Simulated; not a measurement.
## Ta$_{4}$N$_{3}$: geometry relaxation (part 1 of 2)

Ta$_{4}$N$_{3}$ (slab, 7 atoms in the cell), computed with DFT r2SCAN, scalar-relativistic, plane waves, PAW, no spin polarisation.

The structure derives from an entry of the Crystallography Open Database. The input holds or restrains some coordinates. It belongs to a series of runs on one base structure; here: clean slab, lower half held.

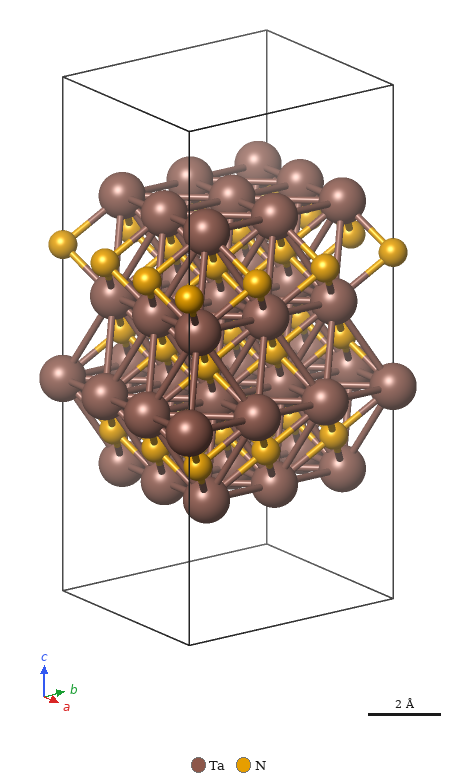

*The input geometry (ball-and-stick view of the 3 × 3 repeat of the cell, with the vacuum cut short, seen slightly off an axis). An atom can appear more than once, as a periodic image.*

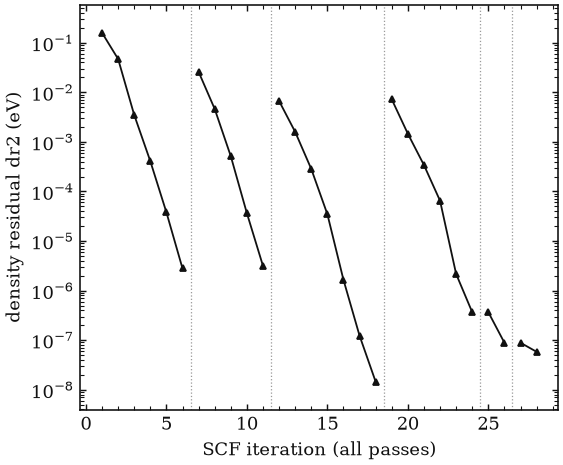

*Convergence of the self-consistent field: density residual dr2 against the SCF iteration. Dotted lines part the SCF passes that the log prints in full.*

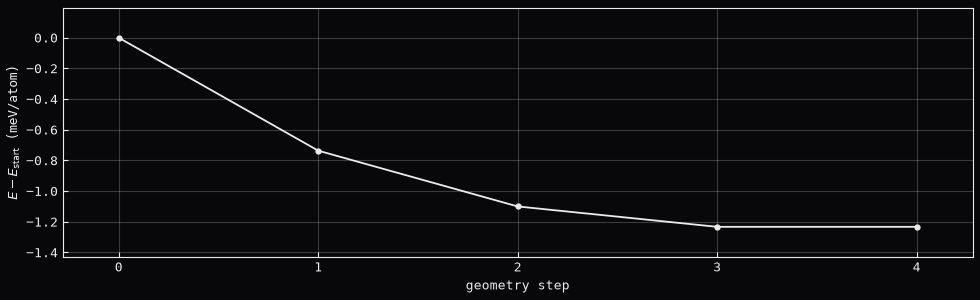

*Progress of the restrained relaxation, step by step (the first geometry is step 0 here and step 1 in the log).*

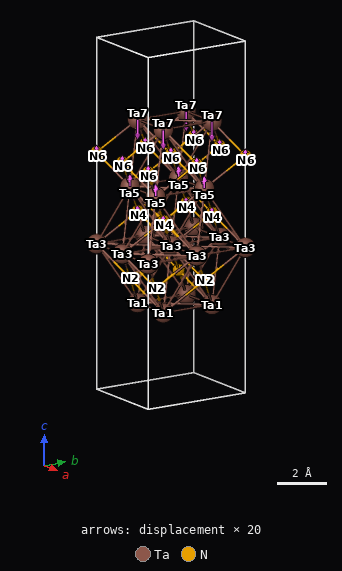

*The starting structure with the displacements as pink arrows, magnified 20 times (ball-and-stick view of the 2 × 2 repeat of the cell, with the vacuum cut short, seen slightly off an axis).*

The atom that moves furthest is Ta7 (0.044 Å). By element the largest moves are Ta 0.044 Å, N 0.016 Å. The cell stays as it was. Among the contacts that change: Ta5–Ta7 3.109 → 3.050 Å, N6–Ta7 2.198 → 2.164 Å, Ta3–Ta5 3.109 → 3.132 Å, N4–Ta5 2.198 → 2.207 Å. After 4 geometry steps the energy has fallen by 1.2 meV per atom. The largest force component left free by the constraints goes from 0.3 to 0.029 eV/Å. (Atoms are counted from 1 in the order of the input.)

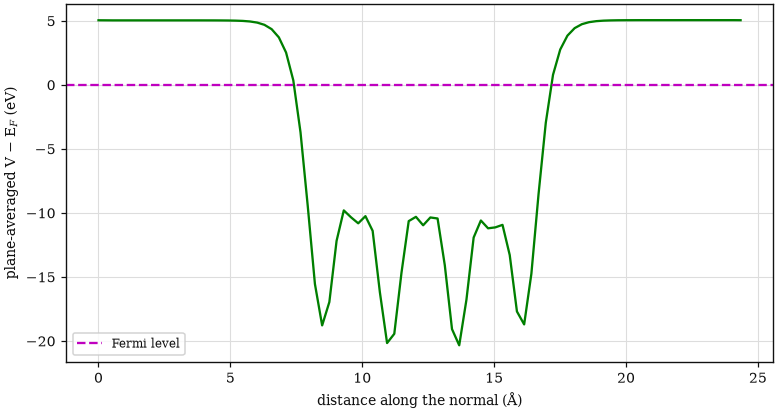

*Plane average of the electrostatic potential energy of an electron across the cell, from the Fermi level.*

The vacuum level lies 5.06 eV above the Fermi level.

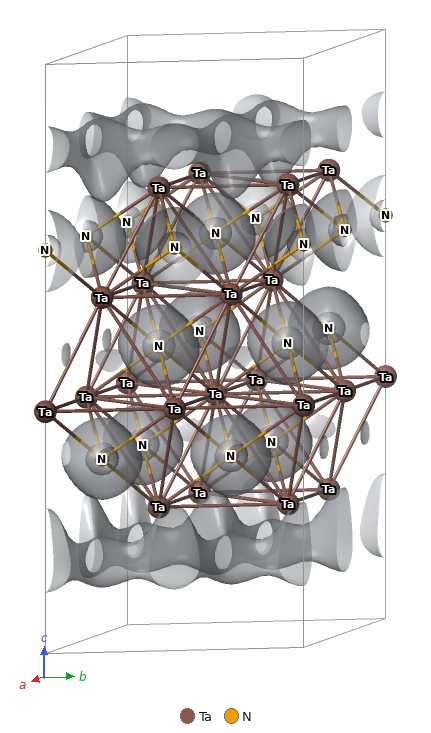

*Isosurface of the electron localisation function at 0.6 (grey), seen slightly off an axis. Only the valence region is drawn (cores and ρ < 0.01 e/Å³ removed). Sticks mark near contacts.*

Along the contacts the grid gives the following. Ta–N (2.16 Å): the ELF peaks at about 0.80 in the valence shell of N, 0.6 Å from its nucleus, and drops to about 0.15 between the two atoms; a polar contact without a shared pair, in a metal. Ta–Ta (3.05 Å): the ELF is about 0.25 at the midpoint (no localised pair between them). In a PAW calculation such maps are meaningful between the atoms, not at the nuclei.

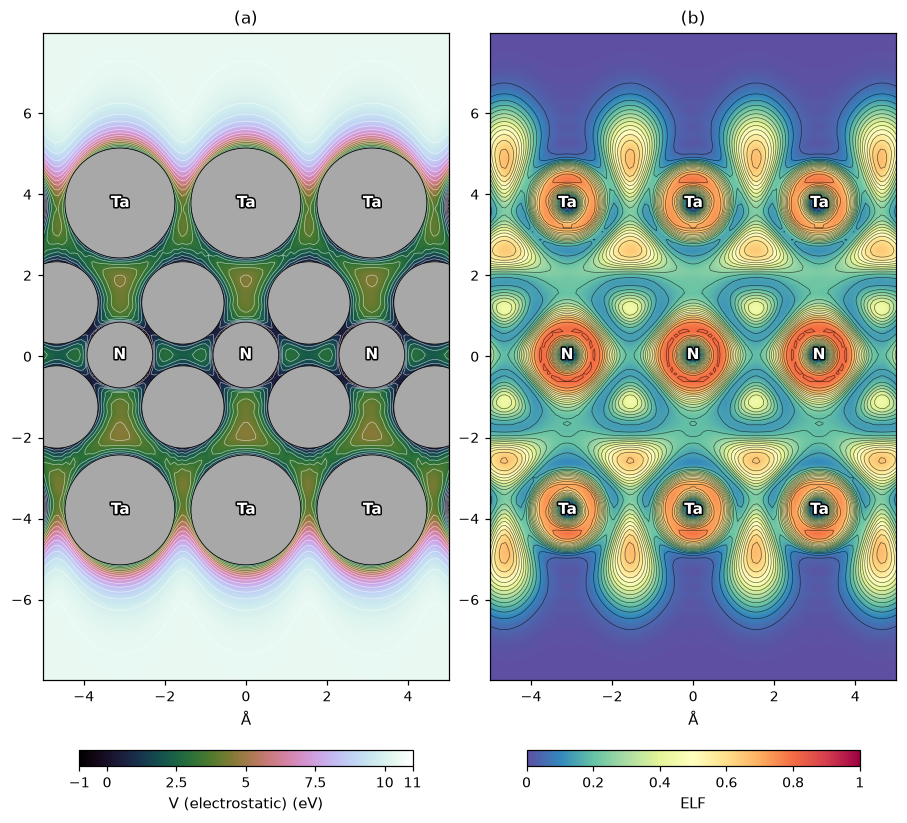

*(a) electrostatic potential energy of an electron; (b) electron localisation function on the (11̄0) plane of the calculation cell, a cut from vacuum to vacuum. Grey discs, where drawn, cover atomic cores.*

The section cuts through Ta and N sites. Ta–Ta (3.11 Å): the ELF is about 0.30 at the midpoint (no shared electron pair). The strong features right at Ta lie inside the PAW spheres (semicore, d or f shells) and say nothing about bonding.

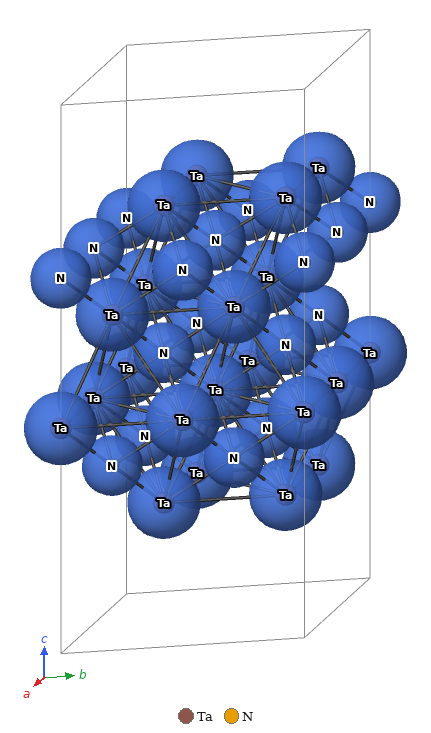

*Isosurface of the valence pseudo-density at 1 e/Å³ (blue), seen slightly off an axis. Sticks mark near contacts.*

At this value the density breaks into separate islands; it holds about 60 % of the electrons treated as valence (semicore included). It is pinched off along the Ta–N (2.16 Å), Ta–Ta (3.05 Å), Ta–N (2.21 Å) and Ta–Ta (3.11 Å) contacts. On the grid the lowest density along these lines, outside the cores, is 0.59 e/Å³ (Ta–N, 2.16 Å), 0.25 e/Å³ (Ta–Ta, 3.05 Å), 0.52 e/Å³ (Ta–N, 2.21 Å) and 0.23 e/Å³ (Ta–Ta, 3.11 Å).

The input that produced these results follows, with the program's output.

**The input**
```yaml
crystal:
  lattice:
    - [3.1088180362, 0.0, 0.0]
    - [-1.5544090181, 2.6923153951, 0.0]
    - [0.0, 0.0, 24.6150178918]
  atoms:
    - { symbol: Ta, position: [0.3333333333, 0.6666666667, 0.3453176446] }
    - { symbol: "N", position: [0.6666666667, 0.3333333333, 0.3968784297] }
    - { symbol: Ta, position: [0.0, 0.0, 0.4484392149] }
    - { symbol: "N", position: [0.3333333333, 0.6666666667, 0.5] }
    - { symbol: Ta, position: [0.6666666667, 0.3333333333, 0.5515607851] }
    - { symbol: "N", position: [0.0, 0.0, 0.6031215703] }
    - { symbol: Ta, position: [0.3333333333, 0.6666666667, 0.6546823554] }
basis:
  ecutwfc: 500
kpoints:
  mp_grid: { grid: [9, 9, 1] }
hamiltonian:
  xc: r2scan
scf:
  occupations: { method: gaussian, width: 0.1 }
output:
  forces: true
  eigenvalues: true
  write_density: true
  write_potential: true
  elf: true
  volumetric_format: npy
relax:
  adjacent_minimum: "off"
  f_tol: 0.03
  max_steps: 70
  constraints: [{ sites: [0, 1, 2] }]
efield:
  axis: 3
  dipole_correction: true
  ramp_width: 0.04
```

Command:
```bash
dft run input.yaml --threads 2 --pin off --max-ram 5120MiB --backend cpu --events-out ev --progress --plain --runs-dir out
```

**What the program printed**
```
Engine: dft, x86_64-unknown-linux-gnu
Pseudopotentials: kind: paw
Pseudopotential: Ta, paw, valence charge 13, recommended cutoff 500 eV (meta_gga), Ta.paw
Pseudopotential: N, paw, valence charge 5, recommended cutoff 500 eV (meta_gga), N.paw
Functional definition: r2SCAN
  parameter k0 = 0.174
  parameter k1 = 0.065
  parameter a1 = 4.9479
  exchange = r2scan_x(k0 = k0, k1 = k1, a1 = a1)
  correlation = r2scan_c
Crystal: 7 atoms, lattice volume = 206.026 Å³
Basis set: ecut = 500 eV, 5237 PW (Γ), exchange–correlation on 96×96×720 points (64 copies of the dense FFT grid, shifted against one another)
Bands: 41, of which v1, the nominal top of the filled ones, is band 34 counted from 1 (33 counted from 0)
Symmetry: 6 space group operations
k-points: 12 of 81 (time reversal used)
Non-local potential: Ta, projectors of the file, l = 0: 3, l = 1: 2, l = 2: 2, l = 3: 1
Non-local potential: N, projectors of the file, l = 0: 2, l = 1: 2, l = 2: 1
PAW form: soft (Blöchl's): semilocal exchange-correlation on the pseudo side does not see the compensation charge
PAW frozen core: Ta, regenerated for the run's functional (the file was generated under x = pbe(κ = 0.804, μ = 0.2195149727645171), c = pbe(β = 0.06672455060314922))
PAW frozen core: N, regenerated for the run's functional (the file was generated under x = pbe(κ = 0.804, μ = 0.2195149727645171), c = pbe(β = 0.06672455060314922))
PAW one-centre angular grid: Ta, 590 points (default); XC on 160 Gauss nodes
PAW one-centre angular grid: N, 302 points (default); XC on 160 Gauss nodes
Initial density: superposition of atomic densities (neutral atoms: chi_scale 0, normalization atom), corrected by the library's trained network
Initial wavefunctions: pseudopotential atomic-orbital guess
Functional: x = r2scan, c = r2scan; τ floored in thin density (d = 2e-4 eV/Å³)
SCF iter   1: F=—  HF=-40934.509430 eV  |F-HF|=—  |Δ(HF+E_count)|=         —  Δρ=7.37e-3  dr2=1.59e-1  dr2_τ=4.07e-1  ethr=1.77e-3  p=0.000 e·Å  D=1.87e-13 V/Å  ΔV_dip=-0.00 eV  dr2_dipole=5.43e-7  V_vac-E_F(+/−)=5.47/5.47 eV  ⟨swp⟩=8.6  Hψ=2552  notcnv=0
efield: sawtooth ramp at fractional position 0.9800 (placed from the atoms, in the widest stretch of the axis that holds none; the zero of the levels goes with the place), width 0.0400; the density the first Hamiltonian is built on has a dipole p = 0.000 e·Å; the dipole correction subtracts the counter field D = 1.87e-13 V/Å, which shifts the + side's vacuum level by -0.00 eV against the − side's; the planar-averaged density in the ramp window peaks in size at 1.2e-5 e/Å³
preconditioner: auto → LDOS  [metal: Δε(μ)=0.056 eV  Ē_g=9.055 eV  σ=0.100 eV  W_gap=0.31  n_scr=16 (ndim 8)  ℏωp=15.3 eV  f_vac=0.520  D(μ)=4.49/eV (n_scr^D=14)  β→1.0]
SCF iter   2: F=—  HF=-40934.699938 eV  |F-HF|=—  |Δ(HF+E_count)|=   1.91e-1  Δρ=3.65e-3  dr2=4.70e-2  dr2_τ=1.73e-3  ethr=2.37e-4  p=-0.000 e·Å  D=-2.82e-5 V/Å  ΔV_dip=0.00 eV  dr2_dipole=9.81e-7  V_vac-E_F(+/−)=5.03/5.03 eV  ⟨swp⟩=3.1  Hψ=1230  notcnv=0  defer=18
SCF iter   3: F=—  HF=-40934.697027 eV  |F-HF|=—  |Δ(HF+E_count)|=   2.91e-3  Δρ=1.09e-3  dr2=3.49e-3  dr2_τ=2.94e-4  ethr=7.01e-5  p=-0.000 e·Å  D=-3.84e-6 V/Å  ΔV_dip=0.00 eV  dr2_dipole=1.41e-7  V_vac-E_F(+/−)=5.10/5.10 eV  ⟨swp⟩=2.2  Hψ=887  notcnv=0  defer=18
SCF iter   4: F=—  HF=-40934.697367 eV  |F-HF|=—  |Δ(HF+E_count)|=   3.40e-4  Δρ=3.66e-4  dr2=4.08e-4  dr2_τ=5.46e-5  ethr=5.21e-6  p=-0.000 e·Å  D=-2.51e-6 V/Å  ΔV_dip=0.00 eV  dr2_dipole=1.41e-8  V_vac-E_F(+/−)=5.07/5.07 eV  ⟨swp⟩=3.2  Hψ=1008  notcnv=0  defer=18
SCF iter   5: F=—  HF=-40934.697312 eV  |F-HF|=—  |Δ(HF+E_count)|=   5.58e-5  Δρ=7.47e-5  dr2=3.79e-5  dr2_τ=1.92e-6  ethr=6.10e-7  p=-0.000 e·Å  D=-4.17e-7 V/Å  ΔV_dip=0.00 eV  dr2_dipole=2.63e-9  V_vac-E_F(+/−)=5.07/5.07 eV  ⟨swp⟩=2.5  Hψ=869  notcnv=0  defer=18
SCF iter   6: F=-40934.697319 eV  HF=-40934.697320 eV  |F-HF|=1.18e-6  |Δ(HF+E_count)|=   8.66e-6  Δρ=2.94e-5  dr2=2.80e-6  dr2_τ=3.55e-7  ethr=3.36e-8  p=-0.000 e·Å  D=-8.33e-8 V/Å  ΔV_dip=0.00 eV  dr2_dipole=3.06e-10  V_vac-E_F(+/−)=5.07/5.07 eV  ⟨swp⟩=24.4  Hψ=6199  notcnv=0
SCF 1 converged in 6 iterations: F = -40934.697319 eV  dr2 = 2.80e-6
  Residual-converged pass: ⟨swp⟩=1.0  Hψ=540  notcnv=0  max |occ|·‖R‖ = 7.1e-9 eV (tolerance 1.0e-8 eV)  dr2=2.80e-6  dr2_τ=3.55e-7  dr2_onsite=4.16e-8  max |Δocc| = 2.0e-11
  greatest PAW one-centre occupation: 0.998 electrons in one spin orbital (limit 2), on the Ta atom at site 4 (counted from 0), in its partial waves of l = 0
relax step   1: F+E_penalty+E_count = -40934.69731912 eV  Δ(F+E_penalty+E_count) = +0.000e0 eV  max|allowed force component| = 2.975e-1 eV/Å  Δτ_max = 0.0000 Å  (6 SCF iters, dr2 threshold 2.25e-5 eV, accepted)
Initial density: handed on by an earlier stage of this run
Initial wavefunctions: those handed on with the density
iter 1 solved again at ethr=4.24e-5 eV; its pass at ethr=3.10e-3 eV (dr2=2.84e-2 eV) is discarded
SCF iter   1: F=—  HF=-40934.659550 eV  |F-HF|=—  |Δ(HF+E_count)|=         —  Δρ=1.64e-3  dr2=2.59e-2  dr2_τ=1.13e-1  ethr=4.24e-5  p=-0.000 e·Å  D=-1.01e-7 V/Å  ΔV_dip=0.00 eV  dr2_dipole=1.16e-3  V_vac-E_F(+/−)=5.07/5.07 eV  ⟨swp⟩=2.2  Hψ=1497  notcnv=0  defer=18
efield: sawtooth ramp at fractional position 0.9800 (handed on by an earlier solve), width 0.0400; the density the first Hamiltonian is built on has a dipole p = -0.000 e·Å; the dipole correction subtracts the counter field D = -1.01e-7 V/Å, which shifts the + side's vacuum level by +0.00 eV against the − side's; the planar-averaged density in the ramp window peaks in size at 2.4e-6 e/Å³
preconditioner: auto → LDOS  [metal: Δε(μ)=0.008 eV  Ē_g=9.006 eV  σ=0.100 eV  W_gap=0.05  n_scr=16 (ndim 8)  ℏωp=15.3 eV  f_vac=0.524  D(μ)=5.15/eV (n_scr^D=16)  β→1.0]
SCF iter   2: F=—  HF=-40934.703455 eV  |F-HF|=—  |Δ(HF+E_count)|=   4.39e-2  Δρ=1.09e-3  dr2=4.62e-3  dr2_τ=2.28e-4  ethr=3.86e-5  p=0.002 e·Å  D=1.32e-3 V/Å  ΔV_dip=-0.03 eV  dr2_dipole=4.65e-4  V_vac-E_F(+/−)=5.03/5.06 eV  ⟨swp⟩=2.3  Hψ=807  notcnv=0  defer=18
SCF iter   3: F=—  HF=-40934.702432 eV  |F-HF|=—  |Δ(HF+E_count)|=   1.02e-3  Δρ=2.92e-4  dr2=5.14e-4  dr2_τ=4.08e-5  ethr=6.90e-6  p=0.000 e·Å  D=1.98e-4 V/Å  ΔV_dip=-0.00 eV  dr2_dipole=1.66e-6  V_vac-E_F(+/−)=5.06/5.06 eV  ⟨swp⟩=2.9  Hψ=822  notcnv=0  defer=18
SCF iter   4: F=—  HF=-40934.702470 eV  |F-HF|=—  |Δ(HF+E_count)|=   3.79e-5  Δρ=6.23e-5  dr2=3.64e-5  dr2_τ=8.25e-7  ethr=7.68e-7  p=-0.000 e·Å  D=-1.10e-5 V/Å  ΔV_dip=0.00 eV  dr2_dipole=1.24e-6  V_vac-E_F(+/−)=5.06/5.06 eV  ⟨swp⟩=2.0  Hψ=687  notcnv=0  defer=18
SCF iter   5: F=-40934.702472 eV  HF=-40934.702474 eV  |F-HF|=2.30e-6  |Δ(HF+E_count)|=   4.54e-6  Δρ=2.35e-5  dr2=3.15e-6  dr2_τ=1.03e-7  ethr=8.26e-9  p=-0.000 e·Å  D=-7.16e-5 V/Å  ΔV_dip=0.00 eV  dr2_dipole=2.73e-7  V_vac-E_F(+/−)=5.06/5.06 eV  ⟨swp⟩=24.1  Hψ=6056  notcnv=0
SCF 2 converged in 5 iterations: F = -40934.702472 eV  dr2 = 3.15e-6
  Residual-converged pass: ⟨swp⟩=1.0  Hψ=540  notcnv=0  max |occ|·‖R‖ = 6.9e-9 eV (tolerance 1.0e-8 eV)  dr2=3.15e-6  dr2_τ=1.03e-7  dr2_onsite=2.41e-8  max |Δocc| = 7.0e-11
relax step   2: F+E_penalty+E_count = -40934.70247212 eV  Δ(F+E_penalty+E_count) = -5.153e-3 eV  max|allowed force component| = 1.107e-1 eV/Å  Δτ_max = 0.0374 Å  (5 SCF iters, dr2 threshold 5.53e-6 eV, accepted)
```

Timing: a run of the r2SCAN relaxation behind this (7 atoms in its input) took 36 s of wall time on 2 threads of Intel Xeon 6975P-C (Granite Rapids), with a peak memory of 0.93 GiB. The host was shared, and the program was a development build.
